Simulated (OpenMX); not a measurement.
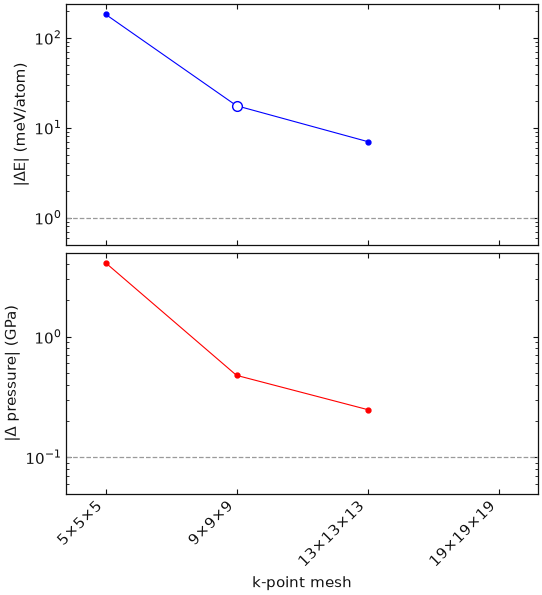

Convergence test: the k-point mesh is varied and all else is held.
The run: Si (P-1, 1 atom in the cell), by Kohn-Sham DFT of a periodic cell, PBE, OpenMX 2013 PBE set in OpenMX 3.8.5; Fermi–Dirac smearing of 0.05 eV.
ΔE is the free energy less its value at the densest setting, 19×19×19.
Dashed lines or grey bands mark the tolerance: 1 meV/atom and 0.1 GPa.
On logarithmic panels, open markers lie below the reference value and filled ones above.

> What is enough for the free energy to 1 meV/atom?

The free energy at the last setting but one, 13×13×13, is still more than 1 meV/atom from the densest setting's value, so the scan doesn't show it converged. It is off by 180 meV/atom at 5×5×5, 18 meV/atom at 9×9×9 and 7 meV/atom at 13×13×13 (on both sides of it). The system is metallic at this level, and the Fermi surface makes the k-point sum converge slowly and unevenly.

> And the pressure, to 0.1 GPa?

The pressure at the last setting but one, 13×13×13, is still more than 0.1 GPa from the densest setting's value, so the scan doesn't show it converged. It is off by 4.1 GPa at 5×5×5, 0.48 GPa at 9×9×9 and 0.25 GPa at 13×13×13 (always above it).

Timing: 4 timed runs behind this (PBE single point) took 21 to 48 s of wall time each, on one thread of Arm Neoverse V1 or Arm Neoverse V2. Launch command: `openmx Si.dat -nt 1 > Si.std`. The hosts were shared with other jobs.
